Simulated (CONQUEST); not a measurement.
**BiTe: band-structure run**

The run: band-structure run of BiTe (Fm-3m, 4 atoms in the cell). Method and program: Kohn-Sham DFT of a periodic cell, PBE, PseudoDojo NC PBE, no spin polarisation (CONQUEST 1.3).

The structure derives from an entry of the Crystallography Open Database.

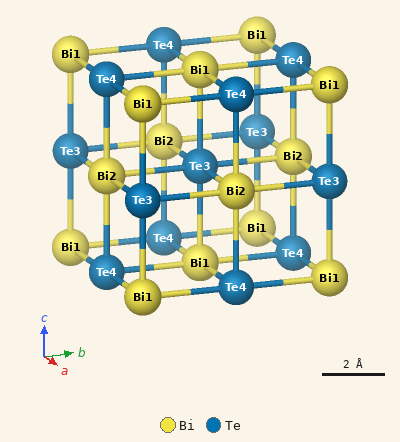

Fig. 1: The input geometry (ball-and-stick view of the cell 2 times as large as that of the calculation, set on its symmetry axes, seen slightly off an axis; atoms are numbered from 1 in the order of the input). Near neighbours in the crystal (not all of them lie inside the picture): Bi has 6 Te at 3.23 Å; Te has 6 Bi at 3.23 Å.

## Results in brief

| quantity | value |
| --- | --- |
| outcome | converged |
| space group (tolerance 0.01 Å) | Fm-3m (225) |
| electrons treated | 62 |
| Fermi energy of the self-consistent step | −3.707 eV |
| gap on the band path | 0.00 eV |
| hardware | 1 thread of Intel Xeon (Sapphire Rapids), 16 GiB of memory available, shared host |
| wall time | 6.8 s |
| peak memory | 0.29 GiB |

Spin–orbit coupling is left out, which matters for Bi.

## Input
```
IO.Title BiTe
IO.Coordinates coords.dat
IO.FractionalAtomicCoords F
IO.Iprint 2
IO.Iprint_init 1
General.NumberOfSpecies 2
General.PseudopotentialType hamann
AtomMove.TypeOfRun static
AtomMove.FullStress T
Grid.GridCutoff 80
DM.SolutionMethod diagon
Diag.MPMesh F
Diag.kT 0.00183747
minE.SCTolerance 1e-6
SC.MaxIters 100
minE.SelfConsistent F
General.LoadRho T
Diag.KspaceLines T
Diag.NumKptLines 9
Diag.NumKpts 10
IO.writeDOS T
%block ChemicalSpeciesLabel
1 208.980 Bi
2 127.600 Te
%endblock
%block Diag.KpointLines
0.000000 0.000000 0.000000
0.000000 0.500000 0.000000
0.000000 0.500000 0.000000
0.500000 0.500000 0.000000
0.500000 0.500000 0.000000
0.000000 0.000000 0.000000
0.000000 0.000000 0.000000
0.000000 0.000000 0.500000
0.000000 0.000000 0.500000
0.000000 0.500000 0.500000
0.000000 0.500000 0.500000
0.500000 0.500000 0.500000
0.500000 0.500000 0.500000
0.000000 0.000000 0.500000
0.000000 0.500000 0.000000
0.000000 0.500000 0.500000
0.500000 0.500000 0.000000
0.500000 0.500000 0.500000
%endblock
```

Command:
```bash
Conquest (self-consistent run, then this one in the same folder)
```

## What the program printed
```
Simulation cell dimensions:     8.6455 a0 x     8.6455 a0 x    12.2265 a0

      Atomic coordinates (a0)
         Atom         X         Y         Z  Species
            1    0.0000    0.0000    0.0000        1
            2    4.3227    4.3227    6.1133        1
            3    0.0000    0.0000    6.1133        2
            4    4.3227    4.3227    0.0000        2
    Using
        This calculation includes non-local pseudopotentials,
         with a maximum core radius of      7.45031468

    Job title: BiTe
    Job to be run: static calculation

    Ground state search:
      Support functions represented with PAO basis
      1:1 PAO to SF mapping
      Non-spin-polarised electrons
      Solving for the K matrix using diagonalisation
      Using Fermi-Dirac smearing

    Integration grid size:     36 x   36 x   60

    Integration grid spacing:  0.240 a0 x 0.240 a0 x 0.204 a0

    Number of species:  2
    --------------------------------------------------------
    |   #  mass (au)  Charge (e)  SF Rad (a0)  NSF  Label  |
    --------------------------------------------------------
    |   1    208.980      15.000        7.925   18  Bi     |
    |   2    127.600      16.000        7.205   18  Te     |
    --------------------------------------------------------

    The functional used will be GGA PBE96

           radial cut-off to be used is taken to be max PAO cut-off radius for this species:    7.450315

           greatest ang. mom. for making density from PAOs:  2

           radial cut-off to be used is taken to be max PAO cut-off radius for this species:    6.952265

           greatest ang. mom. for making density from PAOs:  2
    Minimum blocs/proc is     1215. Maximum blocs/proc is     1215
    set_atom_dens: In set_atomic_density, electrons :      62.000000000000
 matrix_size & matrix_size_padH =           72          72

    Screened ion int: energy:    -279.362546604686 Ha

          Harris-Foulkes Energy            :      -373.817222171044591 Ha
          GroundState Energy (E-(1/2)TS)   :      -373.817806533648309 Ha
          Free Energy (E-TS)               :      -373.818390896252026 Ha
          DFT Total Energy                 :      -373.807269077748856 Ha
          Total number of electrons        :        62.000094835015354
      | Number of electrons      =        62.000095
      |* band energy as 2Tr[K.H] =       -57.963175334063749 Ha
      |  screened ion-ion energy =      -279.362546604685747 Ha
      |  Ha correction           =         0.955538374902522 Ha
      |  XC correction           =       -37.447038607197605 Ha
      | GS Energy as E-(1/2)TS   =      -373.817806533648309 Ha
      | Free Energy as E-TS      =      -373.818390896252026 Ha
      |* Harris-Foulkes energy   =      -373.817222171044591 Ha
      |* DFT total energy        =      -373.807269077748856 Ha
      |  estimated accuracy      =        -0.009953093295735 Ha
    get_E_and_F: Change in energy during last step of electronic optimisation:  0.00000E+00

    BIBLIOGRAPHY: Please consider citing the following references in the conquest.bib file

    CONQUEST:         Bowler2002pt, Miyazaki2004, Nakata2020
    Basis:            Bowler2019
    DM:               Bowler:2006xr
    Pseudopotentials: Hamann2013, Bowler2019
    XC functional:    Perdew1996
```

## File coords.dat
```
    8.6454608773     0.0000000000     0.0000000000
    0.0000000000     8.6454608773     0.0000000000
    0.0000000000     0.0000000000    12.2265280263
4
  0.0000000000   0.0000000000   0.0000000000 1 T T T
  4.3227304386   4.3227304386   6.1132640132 1 T T T
  0.0000000000   0.0000000000   6.1132640132 2 T T T
  4.3227304386   4.3227304386   0.0000000000 2 T T T
```
